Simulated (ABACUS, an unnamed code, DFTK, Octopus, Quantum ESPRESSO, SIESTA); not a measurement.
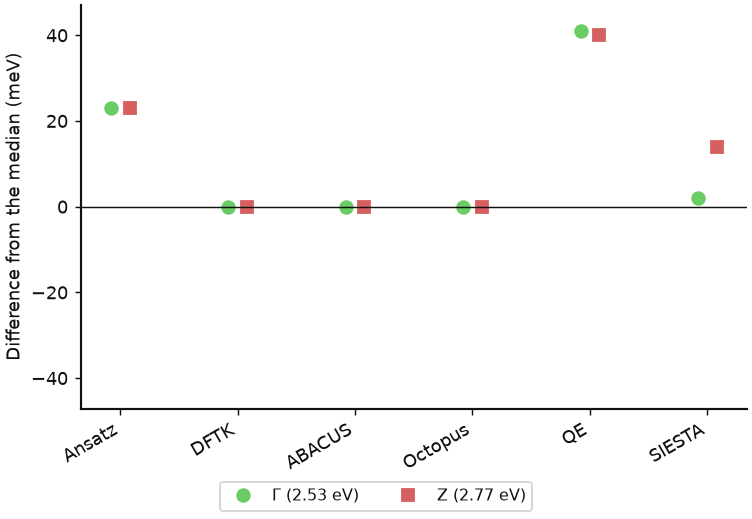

Direct gap at each named k point, for Cl, space group Cmce, 4 atoms in the primitive cell; a = 3.87 Å, b = 3.87 Å, c = 8.21 Å, α = 90.00°, β = 90.00°, γ = 71.16°. Six programs ran PBE (no spin polarisation, no spin-orbit coupling) on the same cell and 7×7×4 k mesh. The plot shows each result less the median of the plane-wave and real-space runs, which the legend gives. In reduced coordinates of the cell that was run, Z is (0, 0, −0.5). The smallest gap over all k points computed is less than these values: 2.49 eV in the unnamed code, from the valence top at (0.429, −0.429, 0) in reduced coordinates to the conduction bottom at Γ.

How well do the programs agree?

The plane-wave and real-space programs (unnamed code, DFTK, Quantum ESPRESSO, Octopus and ABACUS) agree within 41 meV at these points; some share their pseudopotentials, which pulls the median their way.

| program | kind | valence electrons | Γ (eV) | Z (eV) |
| --- | --- | --- | --- | --- |
| unnamed code | plane waves | 28 | 2.548 | 2.793 |
| DFTK | plane waves | 28 | 2.525 | 2.770 |
| ABACUS | plane waves | 28 | 2.525 | 2.770 |
| Octopus | real-space grid | 28 | 2.525 | 2.770 |
| Quantum ESPRESSO | plane waves | 28 | 2.566 | 2.810 |
| SIESTA | local basis | 28 | 2.527 | 2.784 |

Settings. Unnamed-code PAW, 420 eV cutoff, Fermi-Dirac smearing of 0.05 eV (unnamed code). dojo.nc.sr.pbe.v0_4_1.standard.upf (PBE), 898 eV cutoff, Fermi-Dirac smearing of 0.05 eV (DFTK). PseudoDojo NC SR 0.4.1 PBE standard, 789 eV cutoff, Fermi-Dirac smearing of 0.05 eV (ABACUS). pseudodojo_pbe (PseudoDojo 0.5, PBE), Fermi-Dirac smearing of 0.05 eV (Octopus 16.4). SSSP 1.3 efficiency PBE, 748 eV cutoff, Fermi-Dirac smearing of 0.05 eV (Quantum ESPRESSO). PseudoDojo 0.4 standard (PBE files), DZP (energy shift 0.003 Ry) basis, Fermi-Dirac smearing of 0.05 eV (SIESTA).

LDA, GGA and most meta-GGA functionals understate gaps. SIESTA: the basis of atomic orbitals isn't converged, which shifts gaps and empty levels.

Wall times with 4 atoms in the input: PBE single point in the unnamed code, 5.1 s on one thread (time covers all that its run computed). The hosts were shared, and the unnamed code was a development build. Quantum ESPRESSO was version 7.5.
